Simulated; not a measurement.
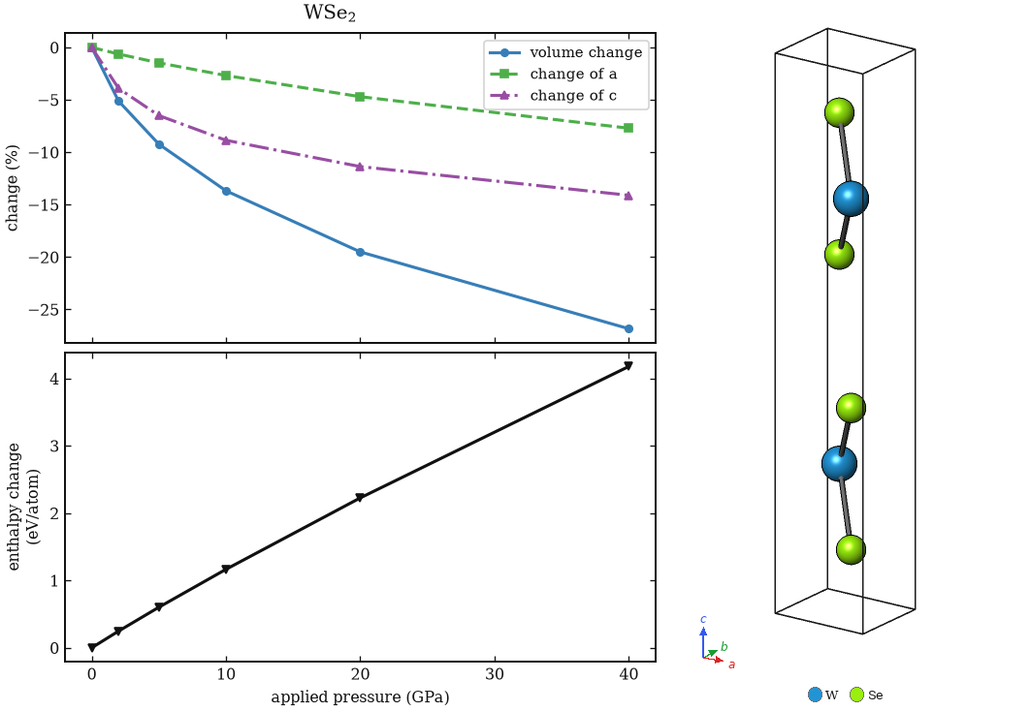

Plotted: volume change, change of a, change of c and enthalpy change against applied pressure for WSe₂, space group P6_3/mmc (No. 194). The conventional cell is drawn beside the plot.

Cell as given: a = 3.271 Å, b = 3.271 Å, c = 13.224 Å, α = 90.00°, β = 90.00°, γ = 120.00°; 6 atoms.

How it was computed, with an electronic-structure code: volume, enthalpy and cell of a crystal along a series of hydrostatic pressures at zero temperature, keeping its symmetry; changes are against the given cell; the k mesh follows the cell and the gap; plane waves with PAW datasets, Γ-centred k mesh; energies extrapolated to zero smearing. Level: PBEsol, no spin polarisation.

- wave cutoff: 420 eV
- occupations: Gaussian
- k mesh at zero pressure: 12×12×2
- smearing width at zero pressure: 0.02 eV

The change of b equals the change of a.

### Read off the course of the volume change.

It falls from 0.00 % at applied pressure 0 GPa to −26.84 % at 40 GPa.

### How does the change of a vary with applied pressure?

It falls from 0.00 % at applied pressure 0 GPa to −7.71 % at 40 GPa.

Limits of the calculation: a crossing between the sampled k points may be missed; narrow smearing for a metal.

Timing: 6 timed runs behind this (inputs of 6 atoms) took 44 s to 1.8 min of wall time each (median 68 s), on one thread of Arm Neoverse V1 or Intel Xeon 6975P-C (Granite Rapids). Among them: PBEsol cell relaxation, 1.8 min. The hosts were shared, and the program was a development build.
